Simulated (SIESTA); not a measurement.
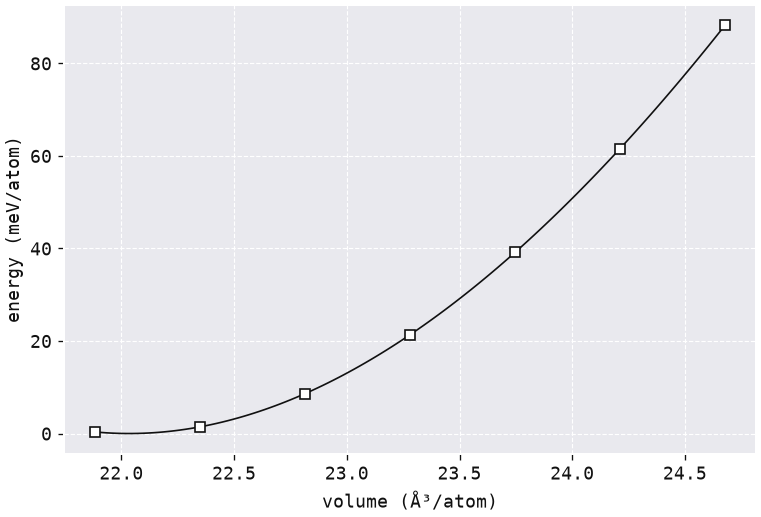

The figure shows the energy against volume.

Calculation (SIESTA 5.4.2): DFT in numerical atomic orbitals with pseudopotentials, no spin polarisation; energies at scaled volumes of the given cell, shape and fractions fixed, counted from the fit's minimum, third-order Birch-Murnaghan fit. Level: LDA.

> For which of these solids was it computed?
A. AgI, P6_3mc (No. 186)
B. Zr, P6_3/mmc (No. 194)
C. TiTe₂, P-3m1 (No. 164)

B, Zr: energy from 0.34 meV/atom to 88.22 meV/atom, V0 22.03 Å³/atom, B0 105 GPa. The others give: AgI, energy from 0.24 meV/atom to 47.53 meV/atom, V0 32.49 Å³/atom, B0 41.9 GPa; TiTe₂, energy from 0.14 meV/atom to 60.49 meV/atom, V0 25.56 Å³/atom, B0 76.3 GPa.

For AgI, limits of the calculation: mulliken charges of long orbitals; short basis over semicore shells; shape and atomic fractions are frozen while scaling, which makes layered, chain and framework solids too stiff.

For TiTe₂, limits of the calculation: mulliken charges of long orbitals; shape and atomic fractions are frozen while scaling, which makes layered, chain and framework solids too stiff.

For Zr, limits of the calculation: mulliken charges of long orbitals; shape and atomic fractions are frozen while scaling, which makes layered, chain and framework solids too stiff.

Time and hardware: 3 timed runs behind this (LDA equation of state; inputs of 2 to 4 atoms) needed 7.6 to 20 min of wall time each, on one thread of various Arm Neoverse and Intel Xeon processors. The hosts were shared with other jobs.
